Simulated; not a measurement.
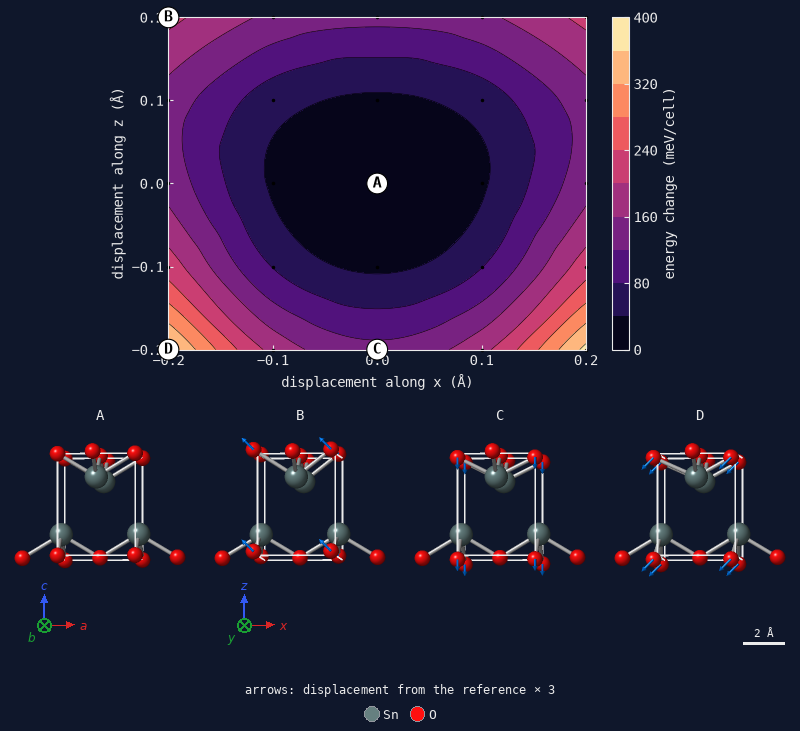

Solid SnO (P4/nmm): an O atom (one in each cell of 4 atoms) is moved over the plane of the Cartesian directions x and z, all else fixed. The map is interpolated between the computed points (dots). The lettered frames are marked on it. A ball-and-stick model of the cell of the calculation, seen nearly along the normal of the scanned plane. Blue arrows: displacements from the reference.

These are results of DFT PBE, scalar-relativistic, plane waves, PAW, not measurements. Set-up: plane-wave cutoff 420 eV; k-point mesh 10 × 10 × 8; occupations gaussian; smearing width 0.05 eV; no spin polarisation. Energies (free energies at the smearing named) are counted from the relaxed crystal.

Question: Describe the energy landscape.

Answer: In pairs of (displacement along x (Å); displacement along z (Å)): the lowest computed point lies at (0.00, 0.00) (0 meV/cell), the highest at (−0.20, −0.20), (0.20, −0.20) (371 meV/cell).  Over the ranges scanned the energy rises by about as much along both axes. The frames lie at A (0.00, 0.00): 0 meV/cell, B (−0.20, 0.20): 211 meV/cell, C (0.00, −0.20): 132 meV/cell, D (−0.20, −0.20): 371 meV/cell.

Limits of the set-up: without a dispersion correction the spacing of layers or molecules that only dispersion holds together is unreliable.

Cost: 13 of the runs behind this (PBE single point; inputs of 4 atoms) took 13 to 53 s of wall time each (median 41 s), on 2 threads of Intel Xeon at 2.5 GHz (Skylake/Cascade Lake). Launch command: `dft run input.yaml --threads 2 --pin off --max-ram 5120MiB --backend cpu --events-out ev --progress --plain --runs-dir out`. The hosts were shared, so the times are rough. The program was a development build.
